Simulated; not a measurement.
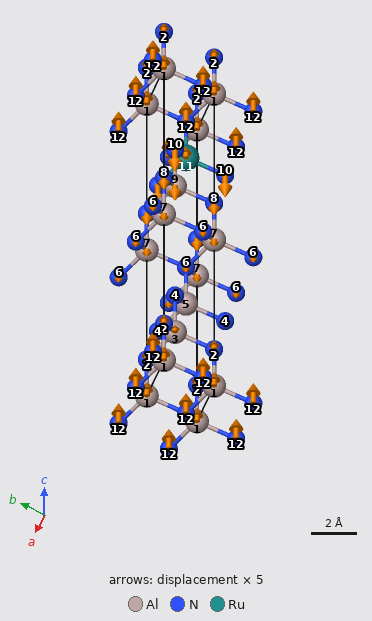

A relaxation of a crystal of Al5RuN6 (set up in P3m1). The starting structure is drawn; orange arrows show the displacements (the part carried along by the change of the cell is left out), 5 times their true length.

The picture is a ball-and-stick view of the cell of the calculation, seen from a free direction.

Case: superlattice of 5 and 1 planes along [1 1 1].

Theory: DFT PBE, scalar-relativistic, plane waves, PAW.

Input file:
```yaml
crystal:
  lattice:
    - [3.1304568332, 0.0, 0.0]
    - [-1.5652284166, 2.711055143, 0.0]
    - [0.0, 0.0, 15.3360438061]
  atoms:
    - { symbol: Al, position: [0.0, 0.0, 0.0] }
    - { symbol: "N", position: [0.0, 0.0, 0.125] }
    - { symbol: Al, position: [0.3333333333, 0.6666666667, 0.1666666667] }
    - { symbol: "N", position: [0.3333333333, 0.6666666667, 0.2916666667] }
    - { symbol: Al, position: [0.6666666667, 0.3333333333, 0.3333333333] }
    - { symbol: "N", position: [0.6666666667, 0.3333333333, 0.4583333333] }
    - { symbol: Al, position: [1.0, 1.0, 0.5] }
    - { symbol: "N", position: [0.0, 0.0, 0.625] }
    - { symbol: Al, position: [0.3333333333, 0.6666666667, 0.6666666667] }
    - { symbol: "N", position: [0.3333333333, 0.6666666667, 0.7916666667] }
    - { symbol: Ru, position: [0.6666666667, 0.3333333333, 0.8333333333] }
    - { symbol: "N", position: [0.6666666667, 0.3333333333, 0.9583333333] }
basis:
  ecutwfc: 420
kpoints:
  mp_grid: { grid: [12, 12, 4] }
hamiltonian:
  xc: pbe
scf:
  occupations: { method: gaussian, width: 0.1 }
output:
  forces: true
  stress: true
  eigenvalues: true
  populations: true
relax:
  adjacent_minimum: "off"
  f_tol: 0.01
  max_steps: 45
  cell: { stress_tol: 0.05 }
```

Command:
```bash
dft run input.yaml --threads 2 --pin off --max-ram 5120MiB --backend cpu --events-out ev --progress --plain --runs-dir out
```

Question: Which element moves most?

Answer: Nitrogen: up to 0.24 Å, against 0.16 Å for aluminium.

Question: What happened in the run?

Answer: The largest move relative to the cell is that of N10, 0.24 Å along −c. By element the largest moves are N 0.24 Å, Al 0.16 Å, Ru 0.12 Å. The drawn cell changes as follows: a = b 3.130 → 3.081 Å (−1.6 %), c 15.336 → 15.739 Å (+2.6 %); the volume changes by −0.6 %. Some distances before and after: Ru11–N12 1.917 → 2.059 Å, N10–Ru11 1.917 → 2.046 Å, Al1–N12 1.917 → 1.873 Å, Al9–N10 1.917 → 1.888 Å. Bond angles that change, for instance: N10–Ru11–N10 109.5° → 97.7°, Ru11–N10–Ru11 109.5° → 97.7°, Al9–N10–Ru11 109.5° → 119.6°. The space group stays P3m1 (No. 156). Over 7 accepted moves (11 points after the start) the energy falls by 51.2 meV per atom. Largest force component: 3.1 eV/Å at the start, 0.0019 eV/Å at the end. Pressure: 3.01 GPa at the start and −0.01 GPa at the end. The line search rejected the trial steps at points 5, 7 of the run, counted from 0. At 2 points the geometry stayed and the basis and grid were re-selected for the new cell (energy shift of 0.1 meV per atom at most each time).

Time and hardware: the PBE cell relaxation behind this (12 atoms in its input) took 4.2 min of wall time on 2 threads of Intel Xeon Platinum 8488C (Sapphire Rapids), with a peak memory of 0.64 GiB. The host was shared, and the program was a development build.
